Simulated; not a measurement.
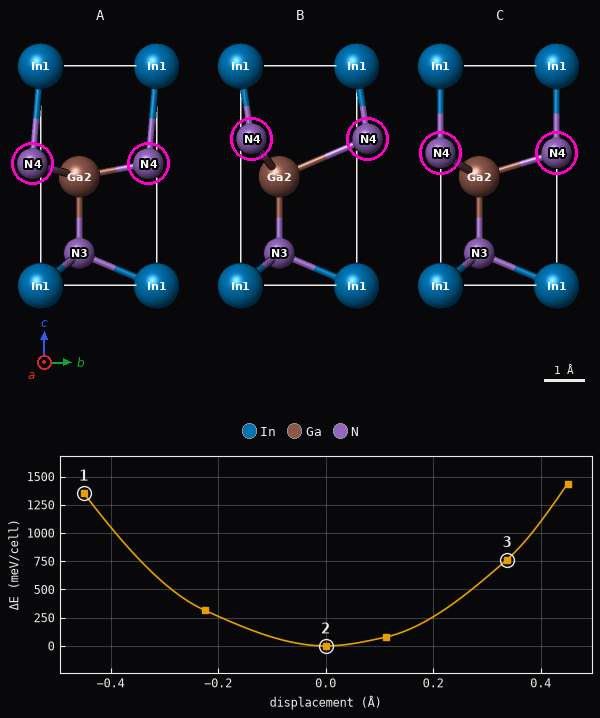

A scan of crystalline InGaN$_{2}$ (P3m1): N4 (one in each cell of 4 atoms) is moved towards the nearest copy of atom 3 (N) at 3.173 Å, all else fixed. The frames are shuffled; the numbered points of the plot belong to them. A ball-and-stick model of the cell of the calculation, seen along the a axis. The ringed atoms are those of the scanned coordinate.

Level of theory: DFT r2SCAN, scalar-relativistic, plane waves, PAW. Settings: plane-wave cutoff 500 eV; k-point mesh 12 × 12 × 6; occupations gaussian; smearing width 0.05 eV; no spin polarisation. Energies (free energies at the smearing named) are counted from the relaxed crystal.

### Match the frames to the points.

Point 1 is frame B (the displacement −0.45 Å, 1354 meV/cell); 2 is frame C (the displacement 0.00 Å, 0 meV/cell); 3 is frame A (the displacement 0.3375 Å, 765 meV/cell). The lowest computed point lies at the displacement 0.00 Å (0 meV/cell). The end points stand at 1354 meV/cell (−0.45 Å) and 1436 meV/cell (0.45 Å). A fit over the points gives a curvature at zero of about 13 eV/Å². The well is nearly symmetric. At the highest point the shortest interatomic distance is 1.68 Å, against 1.92 Å in the reference. The distortion takes the space group from P3m1 to Cm.

Cost: 6 of the runs behind this (r2SCAN single point; inputs of 4 atoms) took 25 to 52 s of wall time each (median 50 s), on one thread of AMD EPYC 7R43 (Zen 3). Launch command: `dft run input.yaml --threads 1 --pin off --max-ram 2560MiB --backend cpu --events-out ev --progress --plain --runs-dir out`. The hosts were shared with other jobs. The program was a development build.
